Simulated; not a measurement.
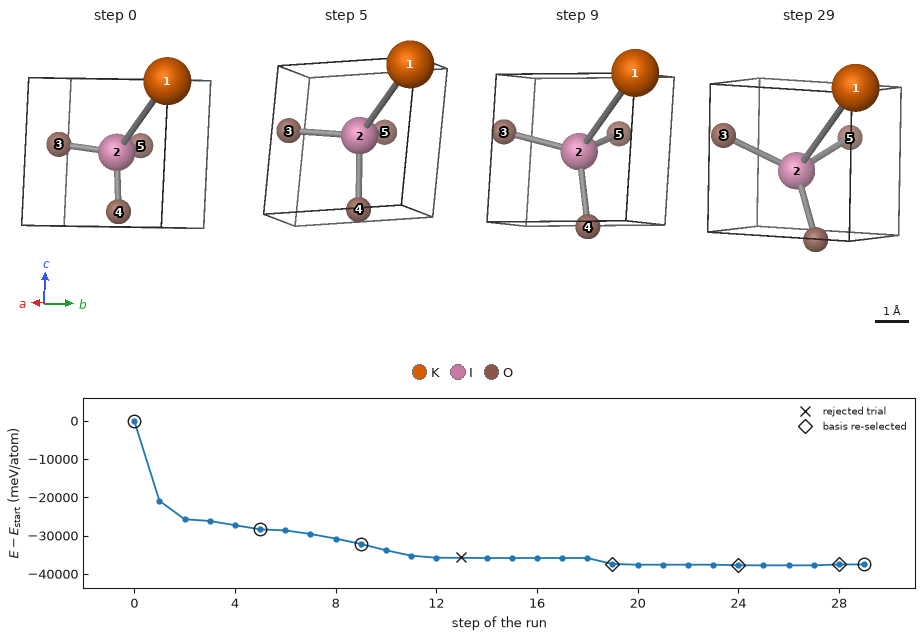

Frames of a relaxation of crystalline KIO3 (set up in R3m), marked on the history of the run. A ball-and-stick model of the cell of the calculation, seen from a free direction.

Theory: DFT PBE, scalar-relativistic, plane waves, PAW; settings changed.

The input:
```yaml
crystal:
  lattice:
    - [3.1802965236, 1.836145054, 2.796074172]
    - [-3.1802965236, 1.836145054, 2.796074172]
    - [0.0, -3.672290108, 2.796074172]
  atoms:
    - { symbol: K, position: [-0.0089812062, -0.0089812062, -0.0089812062] }
    - { symbol: I, position: [0.5048088599, 0.5048088599, 0.5048088599] }
    - { symbol: O, position: [0.552848948, 0.1033744504, 0.552848948] }
    - { symbol: O, position: [0.552848948, 0.552848948, 0.1033744504] }
    - { symbol: O, position: [0.1033744504, 0.552848948, 0.552848948] }
basis:
  ecutwfc: 30
kpoints:
  mp_grid: { grid: [6, 6, 6] }
hamiltonian:
  xc: pbe
scf:
  occupations: { method: gaussian, width: 0.02 }
  max_iter: 100
output:
  forces: true
  eigenvalues: true
  stress: true
relax:
  adjacent_minimum: "off"
  f_tol: 0.01
  max_steps: 30
  cell: { stress_tol: 0.1, fix: [volume] }
```

Command:
```bash
dft run input.yaml --threads 1 --pin off --max-ram 2560MiB --backend cpu --events-out ev --progress --plain --runs-dir out
```

### What happens along the run?

The relaxation stopped without meeting its thresholds, so the last structure isn't shown to be converged. The input was poor on purpose: a cutoff far too low. Over 25 accepted moves (29 points after the start) the energy falls by 37523 meV per atom. The largest force component goes from 270 to 0.12 eV/Å. Pressure: −1077.35 GPa at the start and −1175.27 GPa at the end. The line search rejected the trial step at point 13 of the run, counted from 0. The SCF was repeated 3 times at an unchanged geometry on a basis and grid sized afresh for the cell, which shifted the energy by 1552 meV per atom at most. The largest moves relative to the cell, 0.83 Å, are those of O3, O4 and O5. O3 goes along [2 −3 2]. By element the largest moves are O 0.83 Å, I 0.67 Å, K 0.37 Å. The drawn cell changes at constant volume: a = b = c 4.616 → 4.615 Å (0.0 %), α 87.1° → 92.6°, β 87.1° → 92.6°, γ 87.1° → 92.6°. Among the contacts that change: K1–I2 4.310 → 2.875 Å, I2–O3 1.858 → 2.554 Å, K1–I2 (another image) 4.078 → 4.750 Å, K1–I2 (another image) 3.890 → 4.440 Å. Bond angles that change, for instance: K1–I2–O4 130.2° → 174.8°, I2–K1–O5 155.8° → 125.3°, O3–I2–O4 100.6° → 120.0°. The space group stays R3m (No. 160). The run took 19 s on 1 thread of Arm Neoverse V2 (shared host), peak memory 0.27 GiB. Energy changes below include the shifts from bases selected anew. From step 0 to 5: O atoms move most (0.40 Å), energy −28346 meV per atom. From step 5 to 9: K and I atoms move most (0.41 Å), energy −3824 meV per atom. From step 9 to 29: I2 moves most (0.53 Å), energy −5353 meV per atom.

Limits of the set-up: the cutoff lies below the recommended one.
